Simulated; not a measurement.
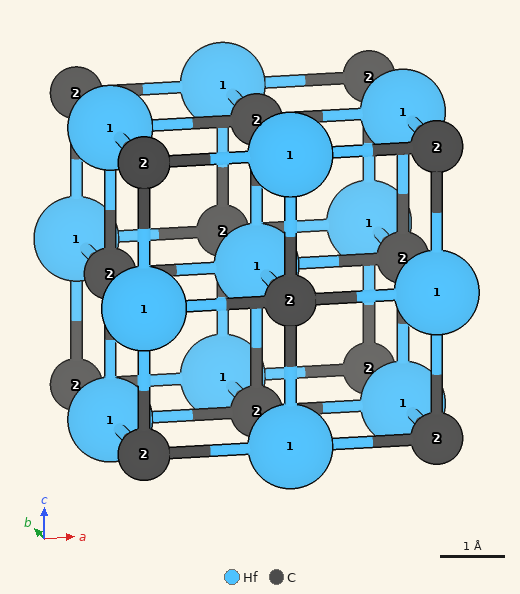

The starting point is a symmetric starting cell of HfC (made from another compound by putting Hf in place of Zr). The picture is a ball-and-stick view of the conventional cell (4 times the calculation's cell), seen slightly off an axis. Lengths and directions refer to the drawn axes.

Theory: DFT PBE, scalar-relativistic, plane waves, PAW. Settings: plane-wave cutoff 420 eV; k-point mesh 16 × 16 × 16; occupations gaussian; smearing width 0.1 eV; no spin polarisation.

Change: All lengths are scaled by +3.0 % (volume +9.4 %), the atoms keeping their fractional coordinates. No relaxation follows. The starting cell wasn't computed here and needn't be at equilibrium, so pressure and forces aren't due to the change alone.

Input file:
```yaml
crystal:
  lattice:
    - [0.0, 2.4217973966, 2.4217973966]
    - [2.4217973966, 0.0, 2.4217973966]
    - [2.4217973966, 2.4217973966, 0.0]
  atoms:
    - { symbol: Hf, position: [0.5, 0.5, 0.5] }
    - { symbol: C, position: [0.0, 0.0, 0.0] }
basis:
  ecutwfc: 420
kpoints:
  mp_grid: { grid: [16, 16, 16] }
hamiltonian:
  xc: pbe
scf:
  occupations: { method: gaussian, width: 0.1 }
output:
  forces: true
  stress: true
  eigenvalues: true
```

Run as
```bash
dft run input.yaml --threads 1 --pin off --max-ram 1331MiB --backend cpu --events-out ev --progress --plain --runs-dir out
```

Question: What is the effect?

Answer: Among the bonded contacts that change: C–Hf 2.350 → 2.422 Å. The space group stays Fm-3m (No. 225). The pressure is −22.3 GPa (not all of it need come from the change, since the unchanged cell can be under pressure at this level too). All forces vanish by symmetry.

Drawn alike, the variant:

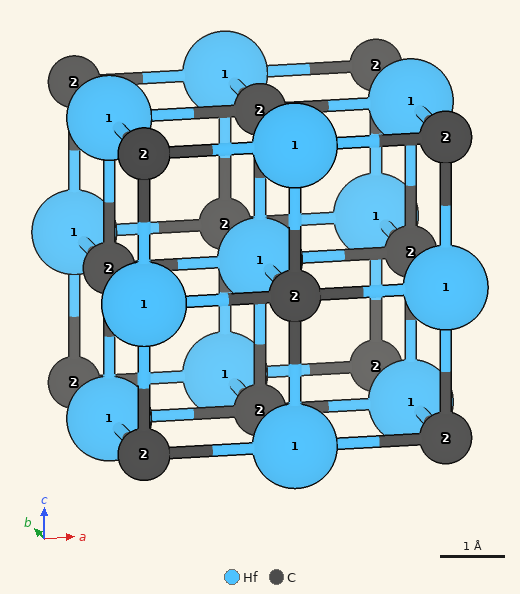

Timing: the PBE single point behind this (2 atoms in its input) took 4 s of wall time on one thread (processor not recorded). The program was a development build.
